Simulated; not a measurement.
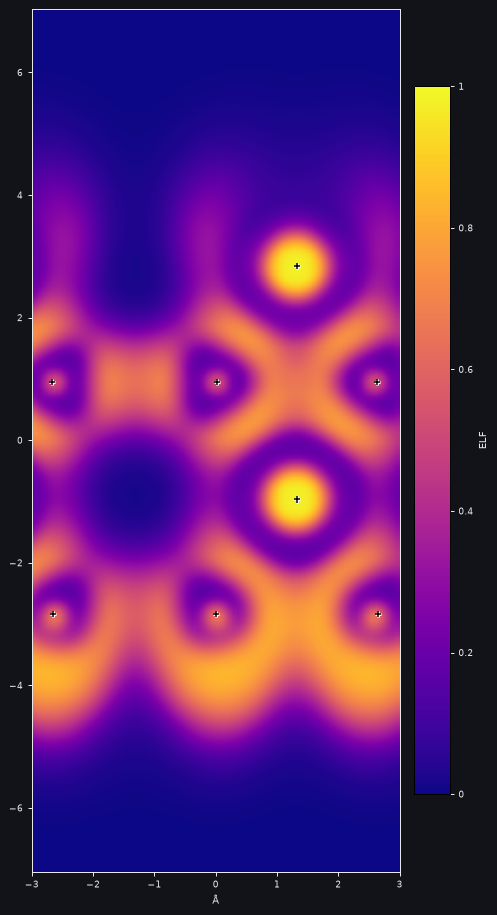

The ELF on a plane through atoms (crosses mark nuclei in the plane).

Level of theory: DFT PBE+D3(BJ), scalar-relativistic, plane waves, PAW.

Candidates:
A. In₆Sb₆CO₂ (slab), a = 9.26 Å, b = 6.55 Å, c = 22.63 Å, α = 90.00°, β = 90.00°, γ = 90.00°. Relaxed with some atoms or directions held in place (force components of up to 0.7 eV/Å remain).
B. CoSi₂ (slab), a = 7.50 Å, b = 5.30 Å, c = 22.63 Å, α = 90.00°, β = 90.00°, γ = 90.00°. Relaxed with some atoms or directions held in place (force components of up to 0.4 eV/Å remain); computed without spin polarisation.
C. Si, a = 5.42 Å, b = 5.42 Å, c = 5.42 Å, α = 90.00°, β = 90.00°, γ = 90.00°. Space group Fd-3m.

Question: Which system is this?

Answer: Candidate B: CoSi₂ on the (100) plane of the calculation cell, a cut from vacuum to vacuum, which holds Si and Co. Co–Si (2.30 Å): the ELF peaks at about 0.70 in the valence shell of Si, 0.9 Å from its nucleus, and is about 0.50 at the midpoint. Co–Si (2.32 Å): the ELF peaks at about 0.75 in the valence shell of Si, 0.9 Å from its nucleus, and is about 0.50 at the midpoint.

Wall times: PBE+D3(BJ) cell relaxation (2 atoms), 4.2 s on 2 threads of AMD EPYC 7R43 (Zen 3); PBE+D3(BJ) relaxation (2 runs, 15 to 24 atoms), 3 to 11 min each on 4 threads of Intel Xeon Platinum 8375C (Ice Lake). The times give a sense of scale, and aren't a controlled comparison. The hosts were shared, and the program was a development build.
